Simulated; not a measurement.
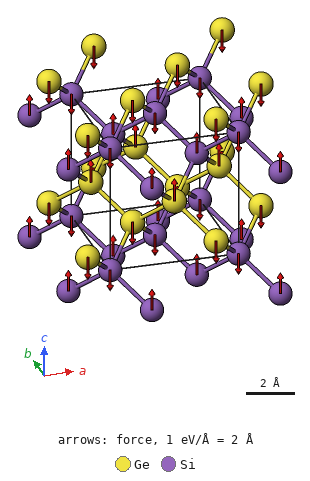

Starting geometry of solid SiGe (set up in Pmma) with the computed forces as red arrows. The picture is a ball-and-stick view of the cell of the calculation, seen from a free direction.

Case: 4 of 8 Si sites taken by Ge, cell and atoms relaxed.

Computed with DFT PBE, scalar-relativistic, plane waves, PAW. Set-up: plane-wave cutoff 420 eV; k-point mesh 6 × 6 × 6; occupations gaussian; smearing width 0.1 eV; no spin polarisation; cell and atoms relaxed; force threshold 0.015 eV/Å; at most 60 steps.

Q: What follows when this structure is relaxed?

A: It isn't relaxed: the largest force vector, on Ge atoms, is 0.54 eV/Å. The atoms end up moving mostly along the starting forces (cosine between the two patterns 1.00). The energy falls by 9.2 meV per atom in 3 accepted moves (4 points after the start). The largest force component goes from 0.54 to 0.0028 eV/Å. Pressure: −0.45 GPa at the start and −0.01 GPa at the end. The SCF was repeated once at an unchanged geometry on a basis and grid sized afresh for the cell, which shifted the energy by less than 0.05 meV per atom at most. The largest moves relative to the cell, 0.036 Å, are those of Ge atoms. Largest moves by element: Ge 0.036 Å, Si 0.033 Å. Cell: a = b 5.615 → 5.601 Å (−0.2 %), c 5.615 → 5.604 Å (−0.2 %). Volume −0.7 %. Some distances before and after: Si–Si 2.432 → 2.387 Å, Ge–Ge 2.432 → 2.467 Å, Ge–Si 2.432 → 2.425 Å. Among the angles between lasting bonds that change: Ge–Ge–Ge 109.5° → 106.7°, Si–Si–Si 109.5° → 112.0°. The space group stays Pmma (No. 51). Cost: 44 s on 1 thread of AMD EPYC 9R45 96-Core Processor (Zen 5), on a shared host, peak memory 0.63 GiB.
